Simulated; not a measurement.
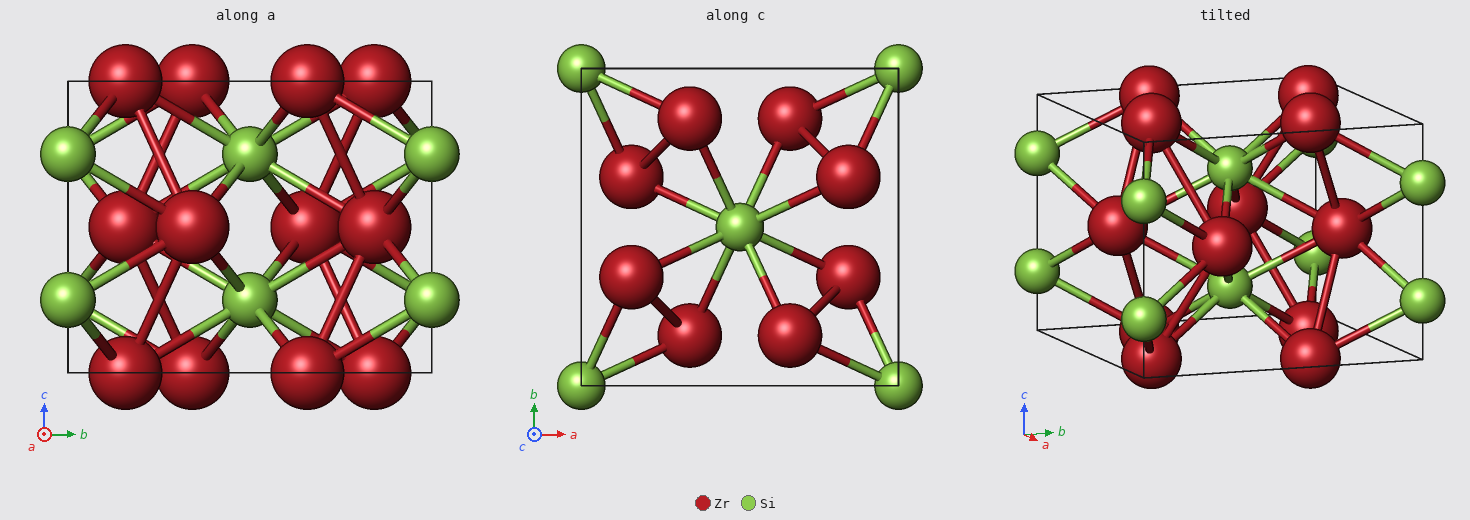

Ball-and-stick drawing of the structure, looking along the a axis, along the c axis and slightly off an axis. Thin lines show the conventional unit cell, with boundary atoms drawn in all their periodic places.

Connected in the drawing: Si–Zr up to 3.56 Å, Zr–Zr up to 3.22 Å (cut-off distances).

What ratio of elements does the structure have?

Zr$_{2}$Si. The cell holds 8 Zr, 4 Si, counting shared atoms by their share.

Identify the Bravais lattice.

Body-centred tetragonal.

Name the space group.

I4/mcm (No. 140), with Zr on 8h and Si on 4a.

Origin of the cell: a structure listed in the Materials Project, with elements exchanged, so it need not be a known form of the compound. Relaxation method: DFT PBE, scalar-relativistic, plane waves, PAW.

Run time: the PBE cell relaxation behind this (6 atoms in its input) took 66 s of wall time on one thread of Intel Xeon 6975P-C (Granite Rapids), with a peak memory of 0.62 GiB. The host was shared, so the time is rough. The program was a development build.
